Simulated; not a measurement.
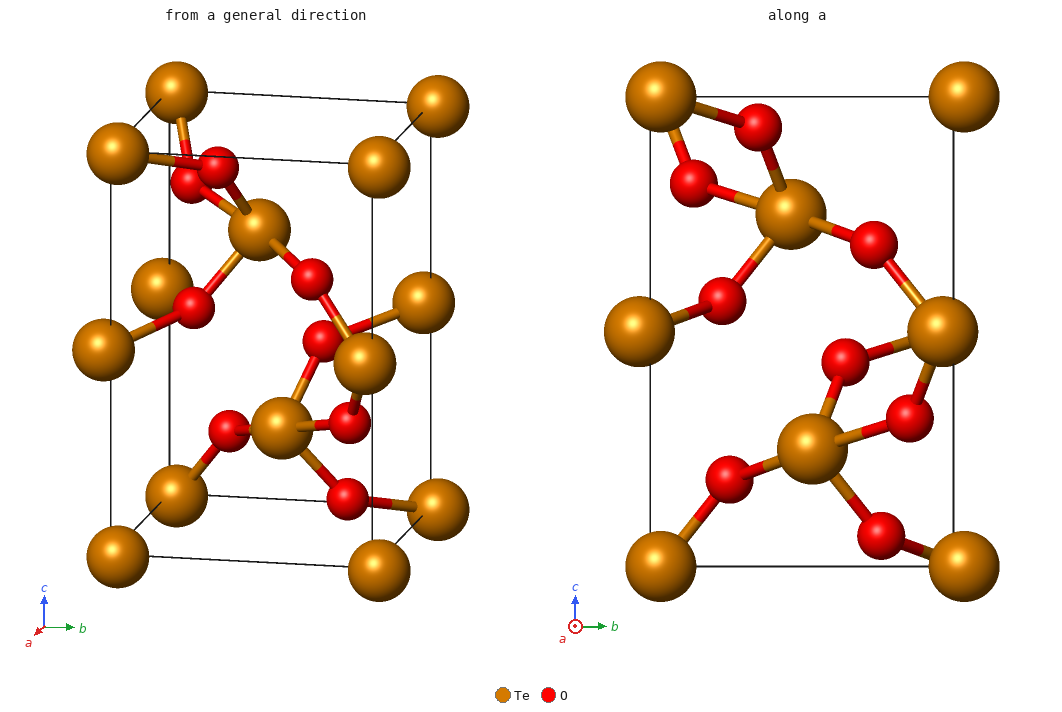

A ball-and-stick rendering, viewed from a general direction and along the a axis. The lines enclose the conventional unit cell; boundary atoms appear with their images.

Unit-cell dimensions: a = 4.941 Å, b = 4.941 Å, c = 7.650 Å, α = 90.00°, β = 90.00°, γ = 90.00°.

> Count the atoms and give the formula.

TeO2. The cell holds 4 Te, 8 O, counting shared atoms by their share.

> State the space group and its number.

P4_12_12 (No. 92), with Te on 4a and O on 8b.

> Which atoms are bonded to Te?

Each Te has four O at about 1.9 to 2.1 Å.

> What is O bonded to?

Two Te in a bent arrangement at about 1.9 to 2.1 Å.

The structure was taken from a structure listed in the Materials Project. The cell was then strained or its atoms displaced on purpose. It went into a calculation with the program.

Run time: the HSE06 single point behind this (12 atoms in its input) took 40 s of wall time on one NVIDIA H100 GPU, with 2 threads of AMD EPYC 7R13 (Zen 3). The host was shared with other jobs. The program was a development build.
